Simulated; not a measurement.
System: Ta₄C₃, space group R3m (No. 160).

The given structure:
```xyz
7
Lattice="-3.1178 0.0000 0.0000 -1.5589 -2.7001 0.0000 1.5589 0.9000 10.2186" Properties=species:S:1:pos:R:3 pbc="T T T"
Ta   -1.4502   -0.8373    1.9418
Ta   -1.4502   -0.8373    9.6376
Ta    0.1087    0.0627    7.1430
Ta   -3.0091   -1.7373    4.6289
C    -1.4502   -0.8373    5.8942
C    -4.5680   -2.6374    0.5819
C     0.1087    0.0627    3.3104
```

Computed with an electronic-structure code: rigid slide of a crystal across a plane by tilting cell vector c, one fault a cell, unrelaxed, by plane-wave density functional theory with PAW datasets, free energies less that of the undisturbed cell; scalar-relativistic. Level: r2SCAN, no spin polarisation.

```tsv
setting	value
wave cutoff	500 eV
k mesh	14×14×4
occupations	Gaussian
smearing width	0.15 eV
k shift	(0, 0, 0) (mesh steps)
start	relaxed
height of the cut	0 (fraction of cell vector c)
slip vector	(1, 0) (multiples of cell vectors a and b)
```

The points at slip 0.6, 0.7, 0.8 and 0.9 follow from computed ones by symmetry.

Predict the fault energy against slip. The slip takes the values 0.0, 0.1, 0.2, 0.3, 0.4, 0.5, 0.6, 0.7, 0.8, 0.9.

The highest fault energy among the points, a lower bound to the barrier to rigid slip along this vector, is 15600 mJ/m² at slip 0.5; no local minimum, hence no metastable fault, shows among the points. The spacing at cut is 1.16 Å.

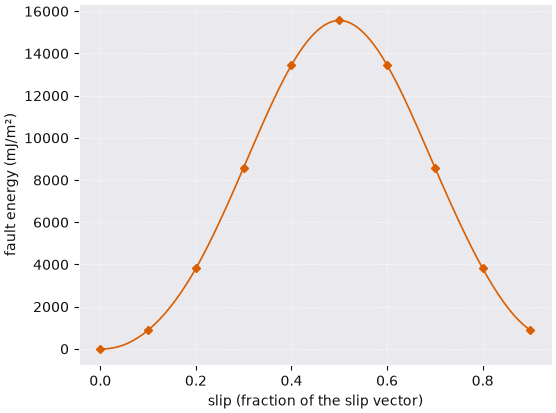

Caveats: atoms far too close at some points of the scan.

Cost: 6 of the runs behind this (r2SCAN single point; inputs of 7 atoms) took 30 to 67 s of wall time each (median 49 s), on 2 threads of Intel Xeon 6975P-C (Granite Rapids). Launch command: `dft run input.yaml --threads 2 --pin off --max-ram 5120MiB --backend cpu --events-out ev --progress --plain --runs-dir out`. The hosts were shared, and the program was a development build.
